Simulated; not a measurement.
Run report: Ba8Ti8O23F, field-gradient calculation (part 1 of 3)

The run: field-gradient calculation of Ba8Ti8O23F (defect cell, 40 atoms in the cell). Method and program: DFT, PBE, plane waves, PAW, spin-polarised.

The structure derives from an entry of the Crystallography Open Database.

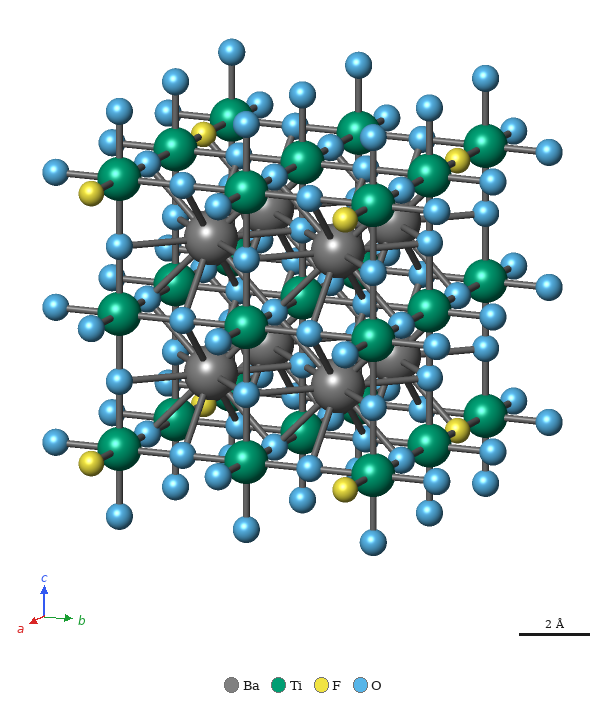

The structure (ball-and-stick view of the cell of the calculation, seen slightly off an axis; bonded neighbours outside the cell are drawn too). An atom can appear more than once, as a periodic image.

Results in brief:

```csv
quantity,value
outcome,converged
electrons treated,321
free energy,−81517.3282 eV
Fermi energy,12.394 eV
net moment of the cell,−0.14 μB
integrated absolute moment,0.21 μB
pressure,2.32 GPa
field gradient V_zz (10²¹ V/m²),"Ba 5.92, Ba 5.92, Ba 5.92, Ba 5.92, Ba −0.15, Ba −0.15, Ba −0.15, Ba −0.15 (the first 8 of 40 sites)"
largest force (length of the vector),3.527 eV/Å
hardware,"4 threads of Arm Neoverse V2, 24 GiB of memory available, shared host"
wall time,1.9 min (CPU time 7.5 min)
peak memory,2.9 GiB
```

Settings noted for this run: basis.xc_grid = 2. The program warns: the field gradients leave out spin–orbit coupling.

Input:
```yaml
crystal:
  lattice:
    - [8.012, 0.0, 0.0]
    - [0.0, 8.012, 0.0]
    - [0.0, 0.0, 8.012]
  atoms:
    - { symbol: Ba, position: [0.25, 0.25, 0.25] }
    - { symbol: Ba, position: [0.25, 0.25, 0.75] }
    - { symbol: Ba, position: [0.25, 0.75, 0.25] }
    - { symbol: Ba, position: [0.25, 0.75, 0.75] }
    - { symbol: Ba, position: [0.75, 0.25, 0.25] }
    - { symbol: Ba, position: [0.75, 0.25, 0.75] }
    - { symbol: Ba, position: [0.75, 0.75, 0.25] }
    - { symbol: Ba, position: [0.75, 0.75, 0.75] }
    - { symbol: Ti, position: [0.0, 0.0, 0.0] }
    - { symbol: Ti, position: [0.0, 0.0, 0.5] }
    - { symbol: Ti, position: [0.0, 0.5, 0.0] }
    - { symbol: Ti, position: [0.0, 0.5, 0.5] }
    - { symbol: Ti, position: [0.5, 0.0, 0.0] }
    - { symbol: Ti, position: [0.5, 0.0, 0.5] }
    - { symbol: Ti, position: [0.5, 0.5, 0.0] }
    - { symbol: Ti, position: [0.5, 0.5, 0.5] }
    - { symbol: F, position: [0.25, 0.0, 0.0], spin: 1.0 }
    - { symbol: O, position: [0.25, 0.0, 0.5] }
    - { symbol: O, position: [0.25, 0.5, 0.0] }
    - { symbol: O, position: [0.25, 0.5, 0.5] }
    - { symbol: O, position: [0.75, 0.0, 0.0] }
    - { symbol: O, position: [0.75, 0.0, 0.5] }
    - { symbol: O, position: [0.75, 0.5, 0.0] }
    - { symbol: O, position: [0.75, 0.5, 0.5] }
    - { symbol: O, position: [0.0, 0.25, 0.0] }
    - { symbol: O, position: [0.0, 0.25, 0.5] }
    - { symbol: O, position: [0.0, 0.75, 0.0] }
    - { symbol: O, position: [0.0, 0.75, 0.5] }
    - { symbol: O, position: [0.5, 0.25, 0.0] }
    - { symbol: O, position: [0.5, 0.25, 0.5] }
    - { symbol: O, position: [0.5, 0.75, 0.0] }
    - { symbol: O, position: [0.5, 0.75, 0.5] }
    - { symbol: O, position: [0.0, 0.0, 0.25] }
    - { symbol: O, position: [0.0, 0.0, 0.75] }
    - { symbol: O, position: [0.0, 0.5, 0.25] }
    - { symbol: O, position: [0.0, 0.5, 0.75] }
    - { symbol: O, position: [0.5, 0.0, 0.25] }
    - { symbol: O, position: [0.5, 0.0, 0.75] }
    - { symbol: O, position: [0.5, 0.5, 0.25] }
    - { symbol: O, position: [0.5, 0.5, 0.75] }
magnetization:
  spin_polarized: true
kpoints:
  mp_grid: { grid: [3, 3, 3] }
scf:
  occupations: { method: fermi_dirac, width: 0.01 }
hamiltonian:
  xc: pbe
  pseudopotentials: { kind: paw }
output:
  forces: true
  stress: true
  populations: true
  efg:
    quadrupole_moments_barn: { Ba: 0.236, Ti: 0.247, O: -0.02558 }
    contact_densities: true
  write_density: true
  write_potential: true
  elf: true
  volumetric_format: npy
basis:
  xc_grid: 2
```

Launch command:
```bash
dft run input.yaml --threads 4 --pin off --max-ram 8192MiB --backend cpu --events-out ev --progress --plain --runs-dir out
```

Log:
```
Ba: output.efg is read without spin–orbit coupling, which moves field gradients at and beside such atoms by some per cent and up to a factor of two; PAW files take it under magnetization.noncollinear and magnetization.spin_orbit
Engine: dft, aarch64-unknown-linux-gnu
Pseudopotentials: kind: paw
Pseudopotential: Ba, paw, valence charge 10, recommended cutoff 420 eV (normal), Ba.paw
Pseudopotential: Ti, paw, valence charge 12, recommended cutoff 420 eV (normal), Ti.paw
Pseudopotential: F, paw, valence charge 7, recommended cutoff 420 eV (normal), F.paw
Pseudopotential: O, paw, valence charge 6, recommended cutoff 420 eV (normal), O.paw
Functional definition: PBE
  parameter kappa = 0.804
  parameter beta = 0.06672455060314922
  exchange = pbe_x(kappa = kappa, mu = beta*pi^2/3)
  correlation = pbe_c(beta = beta)
Crystal: 40 atoms, lattice volume = 514.307 Å³
Basis set: ecut = 420 eV, 10059 PW (Γ), exchange–correlation on 108×108×108 points (8 copies of the dense FFT grid, shifted against one another)
Bands: 201, of which v1, the nominal top of the filled ones, is band 161 counted from 1 (160 counted from 0)
Symmetry: 16 space group operations
Space group: P4/mmm (ITA 123), of the structure as read, at distance tolerance 8.0e-5 Å
Magnetic group: BNS 123.339 (UNI 999), of the structure as read, at distance tolerance 8.0e-5 Å
k-points: 6 of 27
Non-local potential: Ba, projectors of the file, l = 0: 3, l = 1: 2, l = 2: 2, l = 3: 2
Non-local potential: Ti, projectors of the file, l = 0: 3, l = 1: 2, l = 2: 3, l = 3: 1
Non-local potential: F, projectors of the file, l = 0: 2, l = 1: 2, l = 2: 1
Non-local potential: O, projectors of the file, l = 0: 2, l = 1: 2, l = 2: 1
PAW form: soft (Blöchl's): semilocal exchange-correlation on the pseudo side does not see the compensation charge
PAW one-centre angular grid: Ba, 194 points (default); XC on 64 Gauss nodes
PAW one-centre angular grid: Ti, 590 points (default); XC on 64 Gauss nodes
PAW one-centre angular grid: F, 110 points (default); XC on 64 Gauss nodes
PAW one-centre angular grid: O, 110 points (default); XC on 64 Gauss nodes
Initial density: superposition of atomic densities (chi_scale 0.1, normalization cell, long waves kept (reshape's long-wave potential 0.14 eV rms))
Starting moments: Σ|m| = 1 μB on 1 of 40 sites
Initial wavefunctions: pseudopotential atomic-orbital guess
Functional: x = pbe(κ = 0.804, μ = 0.2195149727645171), c = pbe(β = 0.06672455060314922)
SCF iter   1: F=—  HF=-81526.742535 eV  |F-HF|=—  |Δ(HF+E_count)|=         —  Δρ=5.70e-2 (↑5.70e-2 ↓3.64e-2)  dr2=5.80e1  dr2_m=6.96e-1  M=0.001 μB ∫|m|=0.441 μB  β_m=0.30  ethr=3.10e-3  ⟨swp⟩=5.0  Hψ=9543  notcnv=0  defer=127
Mixer restart at iter 1: flushing history
preconditioner: auto → Resta (q_TF=auto, 2.522 Å⁻¹)  ε∞=5.9  [insulator: Δε(μ)=0.120 eV  Ē_g=11.494 eV  σ=0.010 eV  W_gap=0.72  n_scr=146 (ndim 8)  ℏωp=25.4 eV  f_vac=0.000  D(μ)=8.79/eV (n_scr^D=56)  ε∞_Penn≈5.9]
spin=Collinear: Resta preconditioning applied to the charge; magnetization (m = ρ↑ − ρ↓) channel mixes plain (no charge-response kernel on spin).
SCF iter   2: F=—  HF=-81519.250517 eV  |F-HF|=—  |Δ(HF+E_count)|=    7.49e0  Δρ=2.53e-2 (↑2.53e-2 ↓1.73e-2)  dr2=1.40e1  dr2_m=5.73e-1  M=-0.004 μB ∫|m|=0.177 μB  β_m=0.40  ethr=3.10e-3  ⟨swp⟩=4.0  Hψ=5546  notcnv=0  defer=368
SCF iter   3: F=—  HF=-81517.042152 eV  |F-HF|=—  |Δ(HF+E_count)|=    2.21e0  Δρ=1.22e-2 (↑1.11e-2 ↓1.22e-2)  dr2=2.96e0  dr2_m=1.67e-1  M=-0.001 μB ∫|m|=0.101 μB  β_m=0.58  ethr=3.10e-3  ⟨swp⟩=3.0  Hψ=4074  notcnv=0  defer=410
SCF iter   4: F=—  HF=-81517.383796 eV  |F-HF|=—  |Δ(HF+E_count)|=   3.42e-1  Δρ=6.97e-3 (↑6.46e-3 ↓6.97e-3)  dr2=1.63e0  dr2_m=3.75e-3  M=-0.008 μB ∫|m|=0.027 μB  β_m=0.50  ethr=9.22e-4  ⟨swp⟩=3.0  Hψ=4836  notcnv=0  defer=380
SCF iter   5: F=—  HF=-81517.305907 eV  |F-HF|=—  |Δ(HF+E_count)|=   7.79e-2  Δρ=2.27e-3 (↑2.27e-3 ↓2.22e-3)  dr2=8.42e-2  dr2_m=3.08e-4  M=-0.002 μB ∫|m|=0.011 μB  β_m=0.56  ethr=5.09e-4  ⟨swp⟩=3.1  Hψ=3794  notcnv=0  defer=406
SCF iter   6: F=—  HF=-81517.328843 eV  |F-HF|=—  |Δ(HF+E_count)|=   2.29e-2  Δρ=1.20e-3 (↑1.20e-3 ↓1.15e-3)  dr2=2.22e-2  dr2_m=1.69e-4  M=-0.003 μB ∫|m|=0.007 μB  β_m=0.58  ethr=2.62e-5  ⟨swp⟩=2.7  Hψ=4228  notcnv=0  defer=406
SCF iter   7: F=—  HF=-81517.333876 eV  |F-HF|=—  |Δ(HF+E_count)|=   5.03e-3  Δρ=4.24e-4 (↑4.24e-4 ↓4.23e-4)  dr2=3.15e-3  dr2_m=2.84e-5  M=-0.003 μB ∫|m|=0.005 μB  β_m=0.62  ethr=6.93e-6  ⟨swp⟩=2.5  Hψ=4243  notcnv=0  defer=406
SCF iter   8: F=—  HF=-81517.335059 eV  |F-HF|=—  |Δ(HF+E_count)|=   1.18e-3  Δρ=2.20e-4 (↑2.13e-4 ↓2.20e-4)  dr2=1.01e-3  dr2_m=3.83e-6  M=-0.004 μB ∫|m|=0.005 μB  β_m=0.54  ethr=9.83e-7  ⟨swp⟩=2.0  Hψ=4342  notcnv=0  defer=406
SCF iter   9: F=—  HF=-81517.335112 eV  |F-HF|=—  |Δ(HF+E_count)|=   5.27e-5  Δρ=6.95e-5 (↑6.49e-5 ↓6.95e-5)  dr2=9.26e-5  dr2_m=9.95e-7  M=-0.004 μB ∫|m|=0.006 μB  β_m=0.72  ethr=3.15e-7  ⟨swp⟩=2.0  Hψ=3590  notcnv=0  defer=406
SCF iter  10: F=—  HF=-81517.327924 eV  |F-HF|=—  |Δ(HF+E_count)|=   7.19e-3  Δρ=3.54e-5 (↑3.54e-5 ↓3.37e-5)  dr2=1.80e-5  dr2_m=4.53e-7  M=-0.006 μB ∫|m|=0.008 μB  β_m=0.70  ethr=2.88e-8  ⟨swp⟩=2.0  Hψ=4338  notcnv=0  defer=406
SCF iter  11: F=—  HF=-81517.327927 eV  |F-HF|=—  |Δ(HF+E_count)|=   2.78e-6  Δρ=2.27e-5 (↑2.27e-5 ↓2.26e-5)  dr2=6.85e-6  dr2_m=6.48e-7  M=-0.008 μB ∫|m|=0.010 μB  β_m=0.67  ethr=5.62e-9  ⟨swp⟩=2.0  Hψ=4244  notcnv=0  defer=406
SCF iter  12: F=—  HF=-81517.327927 eV  |F-HF|=—  |Δ(HF+E_count)|=   5.30e-7  Δρ=1.65e-5 (↑1.48e-5 ↓1.65e-5)  dr2=4.11e-7  dr2_m=1.07e-6  M=-0.010 μB ∫|m|=0.013 μB  β_m=0.84  ethr=2.13e-9  ⟨swp⟩=2.2  Hψ=4253  notcnv=0  defer=406
SCF iter  13: F=—  HF=-81517.327929 eV  |F-HF|=—  |Δ(HF+E_count)|=   1.87e-6  Δρ=2.12e-5 (↑2.07e-5 ↓2.12e-5)  dr2=1.38e-7  dr2_m=2.04e-6  M=-0.014 μB ∫|m|=0.018 μB  β_m=0.84  ethr=1.28e-10  ⟨swp⟩=2.1  Hψ=4315  notcnv=0  defer=406
SCF iter  14: F=-81517.327932 eV  HF=-81517.327932 eV  |F-HF|=6.26e-7  |Δ(HF+E_count)|=   2.46e-6  Δρ=2.82e-5 (↑2.82e-5 ↓2.82e-5)  dr2=1.80e-6  dr2_m=3.39e-6  M=-0.018 μB ∫|m|=0.023 μB  β_m=0.77  ethr=4.29e-11  ⟨swp⟩=3.0  Hψ=4908  notcnv=0  defer=406
SCF iter  15: F=-81517.327941 eV  HF=-81517.327937 eV  |F-HF|=3.66e-6  |Δ(HF+E_count)|=   5.15e-6  Δρ=3.89e-5 (↑3.52e-5 ↓3.89e-5)  dr2=4.32e-7  dr2_m=6.40e-6  M=-0.025 μB ∫|m|=0.032 μB  β_m=0.89  ethr=4.29e-11  ⟨swp⟩=2.9  Hψ=4914  notcnv=0  defer=406
SCF iter  16: F=-81517.327958 eV  HF=-81517.327951 eV  |F-HF|=7.53e-6  |Δ(HF+E_count)|=   1.37e-5  Δρ=5.67e-5 (↑5.67e-5 ↓5.13e-5)  dr2=1.17e-6  dr2_m=1.35e-5  M=-0.037 μB ∫|m|=0.048 μB  β_m=0.89  ethr=4.29e-11  ⟨swp⟩=3.0  Hψ=5679  notcnv=0  defer=406
SCF iter  17: F=-81517.328005 eV  HF=-81517.327987 eV  |F-HF|=1.84e-5  |Δ(HF+E_count)|=   3.64e-5  Δρ=8.06e-5 (↑7.80e-5 ↓8.06e-5)  dr2=2.87e-7  dr2_m=2.95e-5  M=-0.059 μB ∫|m|=0.076 μB  β_m=0.84  ethr=4.29e-11  ⟨swp⟩=3.2  Hψ=6225  notcnv=0  defer=406
SCF iter  18: F=-81517.328108 eV  HF=-81517.328079 eV  |F-HF|=2.85e-5  |Δ(HF+E_count)|=   9.20e-5  Δρ=1.04e-4 (↑9.80e-5 ↓1.04e-4)  dr2=1.48e-6  dr2_m=4.78e-5  M=-0.092 μB ∫|m|=0.122 μB  β_m=0.83  ethr=4.29e-11  ⟨swp⟩=3.2  Hψ=6270  notcnv=0  defer=406
SCF iter  19: F=-81517.327936 eV  HF=-81517.327933 eV  |F-HF|=2.71e-6  |Δ(HF+E_count)|=   1.46e-4  Δρ=3.11e-5 (↑3.11e-5 ↓2.99e-5)  dr2=5.79e-8  dr2_m=4.36e-6  M=-0.021 μB ∫|m|=0.026 μB  β_m=0.92  ethr=4.29e-11  ⟨swp⟩=4.0  Hψ=7773  notcnv=0  defer=406  recentre
SCF iter  20: F=-81517.328212 eV  HF=-81517.328213 eV  |F-HF|=1.22e-6  |Δ(HF+E_count)|=   2.80e-4  Δρ=6.73e-5 (↑6.11e-5 ↓6.73e-5)  dr2=1.27e-5  dr2_m=1.68e-5  M=-0.131 μB ∫|m|=0.180 μB  β_m=0.96  ethr=1.80e-11  ⟨swp⟩=4.2  Hψ=8231  notcnv=0  defer=406
SCF iter  21: F=-81517.328211 eV  HF=-81517.328231 eV  |F-HF|=2.08e-5  |Δ(HF+E_count)|=   1.84e-5  Δρ=5.70e-5 (↑5.70e-5 ↓5.23e-5)  dr2=2.96e-5  dr2_m=7.53e-6  M=-0.141 μB ∫|m|=0.197 μB  β_m=0.98  ethr=1.80e-11  ⟨swp⟩=3.2  Hψ=6274  notcnv=0  defer=406
SCF iter  22: F=-81517.328203 eV  HF=-81517.328233 eV  |F-HF|=2.99e-5  |Δ(HF+E_count)|=   1.89e-6  Δρ=6.97e-5 (↑6.97e-5 ↓4.54e-5)  dr2=4.11e-5  dr2_m=7.19e-6  M=-0.145 μB ∫|m|=0.204 μB  β_m=0.98  ethr=1.80e-11  ⟨swp⟩=3.2  Hψ=5774  notcnv=0  defer=406  recentre
SCF iter  23: F=-81517.328209 eV  HF=-81517.328210 eV  |F-HF|=5.29e-7  |Δ(HF+E_count)|=   2.36e-5  Δρ=7.56e-5 (↑7.39e-5 ↓7.56e-5)  dr2=1.82e-5  dr2_m=2.25e-5  M=-0.152 μB ∫|m|=0.225 μB  β_m=0.80  ethr=1.80e-11  ⟨swp⟩=4.0  Hψ=7935  notcnv=0  defer=406
SCF iter  24: F=-81517.328218 eV  HF=-81517.328227 eV  |F-HF|=9.09e-6  |Δ(HF+E_count)|=   1.73e-5  Δρ=4.68e-5 (↑4.68e-5 ↓2.78e-5)  dr2=1.39e-5  dr2_m=4.91e-6  M=-0.150 μB ∫|m|=0.219 μB  β_m=0.78  ethr=1.80e-11  ⟨swp⟩=3.6  Hψ=6446  notcnv=0  defer=406
SCF iter  25: F=-81517.328231 eV  HF=-81517.328231 eV  |F-HF|=2.01e-7  |Δ(HF+E_count)|=   4.16e-6  Δρ=1.83e-5 (↑1.79e-5 ↓1.83e-5)  dr2=7.02e-7  dr2_m=1.39e-6  M=-0.140 μB ∫|m|=0.201 μB  β_m=0.71  ethr=1.80e-11  ⟨swp⟩=3.3  Hψ=6348  notcnv=0  defer=406
SCF iter  26: F=-81517.328233 eV  HF=-81517.328233 eV  |F-HF|=7.29e-8  |Δ(HF+E_count)|=   1.56e-6  Δρ=9.31e-6 (↑9.31e-6 ↓6.59e-6)  dr2=1.19e-7  dr2_m=2.81e-7  M=-0.142 μB ∫|m|=0.205 μB  β_m=0.73  ethr=1.80e-11  ⟨swp⟩=3.0  Hψ=4923  notcnv=0  defer=406
SCF iter  27: F=-81517.328233 eV  HF=-81517.328233 eV  |F-HF|=6.68e-8  |Δ(HF+E_count)|=   1.88e-7  Δρ=6.39e-6 (↑6.39e-6 ↓4.97e-6)  dr2=4.31e-8  dr2_m=1.46e-7  M=-0.145 μB ∫|m|=0.210 μB  β_m=0.65  ethr=1.80e-11  ⟨swp⟩=3.0  Hψ=5224  notcnv=0  defer=406
SCF iter  28: F=-81517.328233 eV  HF=-81517.328233 eV  |F-HF|=1.92e-8  |Δ(HF+E_count)|=   1.68e-7  Δρ=2.99e-6 (↑2.99e-6 ↓2.43e-6)  dr2=6.04e-9  dr2_m=3.40e-8  M=-0.144 μB ∫|m|=0.209 μB  β_m=0.82  ethr=1.34e-11  ⟨swp⟩=2.0  Hψ=4327  notcnv=0  defer=406
SCF iter  29: F=-81517.328233 eV  HF=-81517.328233 eV  |F-HF|=1.88e-9  |Δ(HF+E_count)|=   4.89e-8  Δρ=8.72e-7 (↑8.72e-7 ↓5.64e-7)  dr2=3.52e-9  dr2_m=1.82e-9  M=-0.144 μB ∫|m|=0.209 μB  β_m=0.67  ethr=1.88e-12  ⟨swp⟩=2.9  Hψ=4539  notcnv=0  defer=406
SCF iter  30: F=-81517.328233 eV  HF=-81517.328233 eV  |F-HF|=2.91e-11  |Δ(HF+E_count)|=   2.30e-9  Δρ=1.70e-7 (↑1.70e-7 ↓1.41e-7)  dr2=1.17e-10  dr2_m=9.17e-11  M=-0.143 μB ∫|m|=0.208 μB  ethr=1.10e-12  ⟨swp⟩=15.9  Hψ=19929  notcnv=0
SCF 1 converged in 30 iterations: F = -81517.328233 eV  dr2 = 1.17e-10
  greatest PAW one-centre occupation: 0.999 electrons in one spin orbital (limit 2), on the Ti atom at site 15 (counted from 0), in its partial waves of l = 0
```

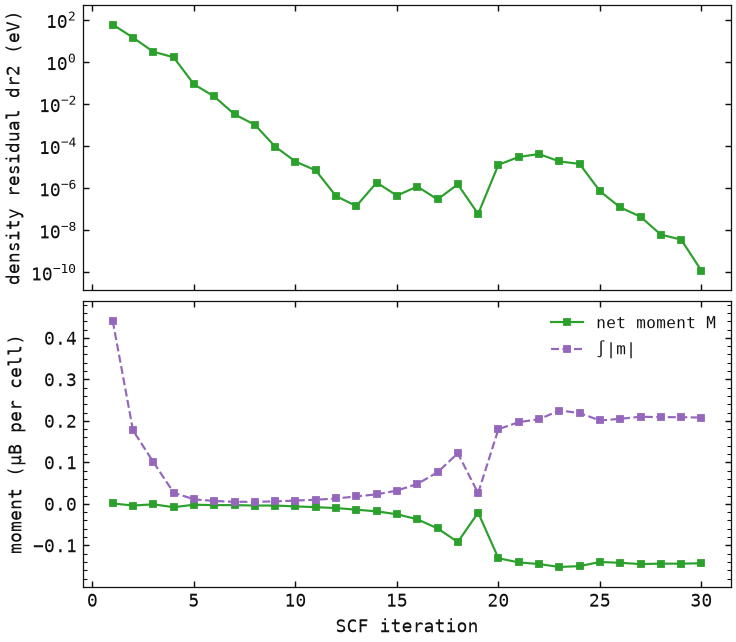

Convergence of the self-consistent field: density residual dr2 and magnetic moment against the SCF iteration. The residual falls unevenly and jumps up by a factor of two or more 5 times on the way down. The net moment goes from 0.0 to −0.1 μB per cell.

```
at 8 of the mixer's solves, the last at iteration 21, it left a direction of its history that read negative out of its fit and stepped the other way along it
SCF converged after 30 iterations
Magnetization: -0.1434 μB (160.4283 up, 160.5717 down)
Absolute magnetization: 0.2084 μB (∫|ρ↑−ρ↓|, with the PAW one-centre terms)
Spin contamination: 0.0002 ħ² per cell (⟨S²⟩ above its minimum at these occupations)
```
